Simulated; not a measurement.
System: MgO, space group P6_3mc (No. 186).

The given structure:
```
CELL_PARAMETERS angstrom
3.30779 0.00000 0.00000
-1.65389 2.86463 0.00000
0.00000 0.00000 4.98288
ATOMIC_POSITIONS crystal
Mg 0.33333 0.66667 0.00216
Mg 0.66667 0.33333 0.50216
O 0.33333 0.66667 0.40244
O 0.66667 0.33333 0.90244
```

Calculation: deformation of a crystal at fixed volume, lengths along the axis scaled against those across it, fractional coordinates fixed, by plane-wave density functional theory with PAW datasets, free energies less that of the undisturbed cell, pressure positive in compression; scalar-relativistic. Level: PBEsol, no spin polarisation.

- wave cutoff: 420 eV
- k mesh: 9×9×6
- occupations: Gaussian
- smearing width: 0.05 eV
- k shift: (0, 0, 0) (mesh steps)
- start: as given
- path: axial
- axis direction: (0, 0, 1) (Cartesian unit vector)

What does the calculation give for the energy change and pressure against relative axial ratio? The relative axial ratio takes the values 0.80, 0.85, 0.92, 0.96, 1.00, 1.05, 1.10, 1.20, 1.30.

The energy change is 271 meV/atom at relative axial ratio 0.80 and 295 meV/atom at 1.30; the lowest computed point is at relative axial ratio 1.00 (0 meV/atom). The pressure goes from 7.8 GPa at relative axial ratio 0.80 to 13.9 GPa at 1.30, not monotonically, with a low of 0.1 GPa at 0.96.

```tsv
axial ratio relative to the start	energy change (meV/atom)	pressure (GPa)
0.80	271	7.8
0.85	136	3.5
0.92	34	0.6
0.96	8	0.1
1.00	0	0.3
1.05	11	1.4
1.10	41	3.1
1.20	145	7.9
1.30	295	13.9
```

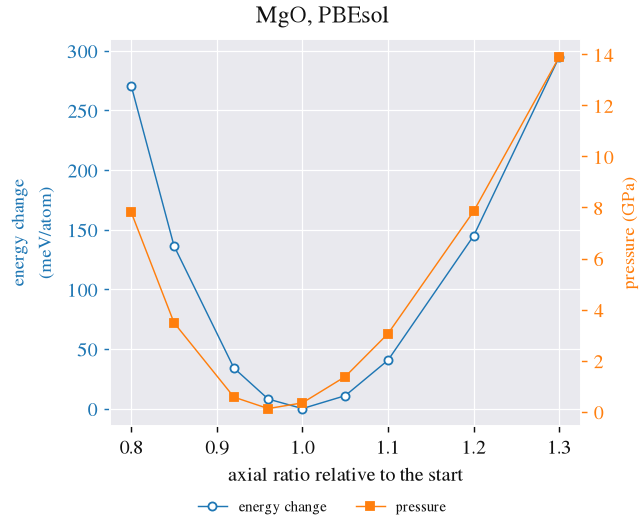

Limits of the calculation: odd k mesh can miss points on the zone edge; reference crystal is not relaxed; the atomic fractions, and in a volume scan the shape, are frozen while scaling, which makes layered, chain and framework solids too stiff.

Cost: 9 of the runs behind this (PBEsol single point; inputs of 4 atoms) needed 1.2 to 1.5 s of wall time each (median 1.3 s), on one thread (processor not recorded). The program was a development build.
